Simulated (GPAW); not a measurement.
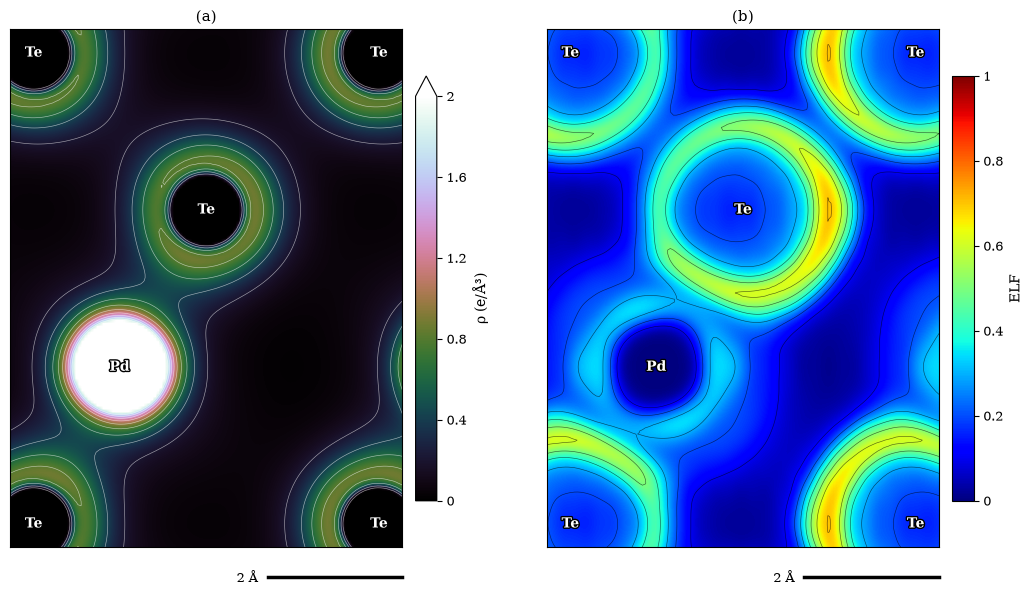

Figure 1: Te2Pd. (a) valence pseudo-density; (b) electron localisation function on the (110) plane of the conventional cell.

Space group P-3m1; not relaxed (largest force 0.7 eV/Å); computed pressure about 9 GPa in this cell.

The calculation used Kohn-Sham DFT of a periodic cell, RPBE, GPAW PAW data sets (gpaw-data 1.2.1) (GPAW).

Core electrons are frozen (PAW), and the valence fields are smoothed inside the atomic spheres.

```
Te Pd
1.0
     4.03650    0.00000    0.00000
    -2.01825    3.49571    0.00000
     0.00000    0.00000    5.12620
Te Pd
2 1
Direct
  0.66667 0.33333 0.75000
  0.33333 0.66667 0.25000
  0.00000 0.00000 0.00000
```

Read the bonding off the picture.

The plane passes through Te and Pd nuclei.
Te–Pd (2.66 Å): ρ at the midpoint is about 0.45 e/Å³; the ELF is about 0.50 at the midpoint.
Between the atoms the lowest density in this plane is 0.02 e/Å³.

The GPAW run behind this (3 atoms in its input) took 9.8 s of wall time on one thread of Arm Neoverse V2. The host was shared with other jobs, which can slow a run.
